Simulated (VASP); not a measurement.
# A series of single points on Ni

System: Ni (1 atom in the cell).
Method: Kohn-Sham DFT of a periodic cell, PBEsol, VASP PAW PBE potentials, recommended, spin-polarised (VASP 6.6.1).

The 7 runs differ only in the geometry, by an even scaling of the cell at fixed fractional positions. The structure derives from a Materials Project entry.

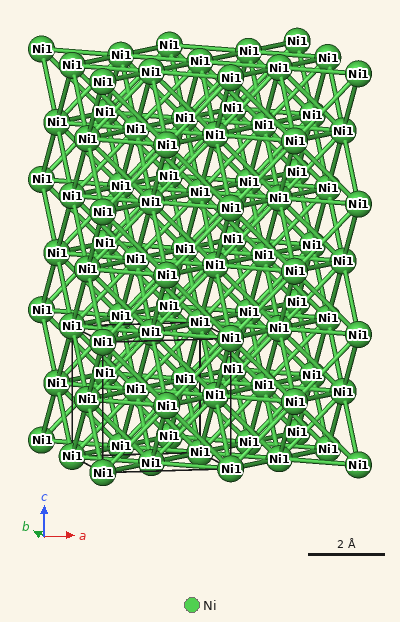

Figure 1. The structure of run 4 (ball-and-stick view of the cell 4 times as large as that of the calculation, set on its symmetry axes, repeated 2 × 2 × 3, seen slightly off an axis; atoms are numbered from 1 in the order of the input).

## INCAR of run 4
```
  PREC = Accurate
  ENCUT = 520
  EDIFF = 1E-7
  ISMEAR = -1
  SIGMA = 0.05
  LREAL = F
  LASPH = T
  NELM = 120
  ALGO = Normal
  ISIF = 2
  LWAVE = F
  LCHARG = T
  ISPIN = 2
  MAGMOM = 1
  LORBIT = 11
  LMAXMIX = 4
  GGA = PS
  LELF = T
  LVHAR = T
  NBANDS = 15
```

## KPOINTS of run 4
```
Automatic mesh
0
Gamma
  13 13 13
```

## POSCAR of run 4
```
Ni
1.0
    0.0000000000      1.7375729330      1.7375729330
    1.7375729330      0.0000000000      1.7375729330
    1.7375729330      1.7375729330      0.0000000000
Ni
1
Direct
    0.0000000000      0.0000000000      0.0000000000
```

Command:
```bash
cat potpaw_PBE.64/Ni/POTCAR > POTCAR
mpirun -np 1 vasp_std > vasp.out
```

Lattice vectors (Å) and fractional positions of run 4:
```
   0.000000    1.737573    1.737573
   1.737573    0.000000    1.737573
   1.737573    1.737573    0.000000
Ni  0.000000  0.000000  0.000000
```

Run 2 has the same physical settings and fractional positions; its lattice vectors (Å) are:
```
   0.000000    1.714089    1.714089
   1.714089    0.000000    1.714089
   1.714089    1.714089    0.000000
```

## Results, with one run withheld

| run | volume per atom (Å³) | free energy per atom, from the lowest run given (meV) | pressure (GPa) |
| --- | --- | --- | --- |
| 1 | 9.862 | 19.63 | 13.22 |
| 2 | 10.072 | ? | ? |
| 3 | 10.282 | 0.00 | 2.22 |
| 4 | 10.492 | 0.17 | −2.41 |
| 5 | 10.702 | 6.01 | −6.49 |
| 6 | 10.912 | 16.90 | −10.11 |
| 7 | 11.122 | 32.25 | −13.29 |

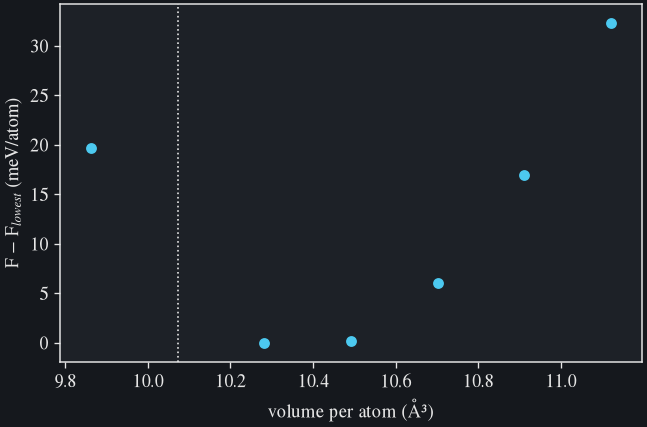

Figure 2. Free energy per atom of the runs given; the dotted line marks run 2.

What should run 2 give?

A cubic polynomial in V^(−2/3) (the Birch–Murnaghan form), fitted to the 6 runs given, misses them by under 0.01 meV per atom. With x = V^(−2/3) − 0.20791 Å⁻², it reads F = 1.2101 − 1673.4 x + 3.7048e+05 x² + 7.7716e+05 x³ (meV per atom). At run 2 it gives 6.22 meV per atom, and the run itself gives 6.22. The slope of the fit gives a pressure −dF/dV of 7.38 GPa there, and the run prints 7.39 GPa. The fit has its minimum at 10.380 Å³ per atom, where V d²F/dV² gives 228 GPa: the bulk modulus at this level, since symmetry fixes the shape and the positions.

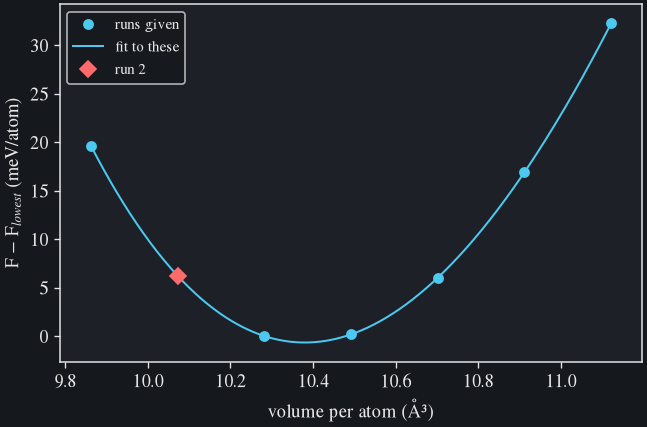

Figure 3. The fit and the withheld run.

## OSZICAR and lines of OUTCAR (run 2)
```
N       E                     dE             d eps       ncg     rms          rms(c)
DAV:   1     0.318605840852E+02    0.31861E+02   -0.41819E+03  5482   0.876E+02
DAV:   2    -0.601478284064E+01   -0.37875E+02   -0.35032E+02  5642   0.164E+02
DAV:   3    -0.732527924153E+01   -0.13105E+01   -0.13005E+01  6300   0.298E+01
DAV:   4    -0.733206447142E+01   -0.67852E-02   -0.67842E-02  6125   0.205E+00
DAV:   5    -0.733213021827E+01   -0.65747E-04   -0.65748E-04  6375   0.183E-01    0.114E+01
DAV:   6    -0.644539515659E+01    0.88674E+00   -0.13771E+01  7275   0.420E+01    0.544E+00
DAV:   7    -0.616069012716E+01    0.28471E+00   -0.20887E+00  6479   0.146E+01    0.213E+00
DAV:   8    -0.614124353217E+01    0.19447E-01   -0.27532E-02  6811   0.118E+00    0.971E-01
DAV:   9    -0.613866906838E+01    0.25745E-02   -0.15743E-03  8283   0.220E-01    0.272E-01
DAV:  10    -0.613813457418E+01    0.53449E-03   -0.28258E-04  8237   0.825E-02    0.515E-02
DAV:  11    -0.613809497311E+01    0.39601E-04   -0.36498E-05  8108   0.347E-02    0.303E-02
DAV:  12    -0.613809717124E+01   -0.21981E-05   -0.25838E-06  6864   0.100E-02    0.431E-03
DAV:  13    -0.613809730384E+01   -0.13260E-06   -0.69612E-08  5392   0.265E-03    0.132E-03
DAV:  14    -0.613809725223E+01    0.51610E-07   -0.38515E-09  3773   0.545E-04
   1 F= -.61380973E+01 E0= -.61319466E+01  d E =-.123013E-01  mag=     0.6218
[... from OUTCAR:]
  free energy    TOTEN  =        -6.13809725 eV
  energy without entropy =       -6.12579595  energy(sigma->0) =       -6.13194660
 E-fermi :  10.3221     XC(G=0): -13.8997     alpha+bet :-17.7828
  free  energy   TOTEN  =        -6.1380972522 eV
  energy  without entropy=       -6.1257959542  energy(sigma->0) =       -6.13194660
```

Wall time of the runs: PBEsol single point, 17 s; PBEsol equation of state (6 runs), 17 to 20 s each. They ran on one MPI rank of Intel Xeon Platinum 8559C (Emerald Rapids). Each time covers all that its run computed. The hosts were shared, so the times are rough.
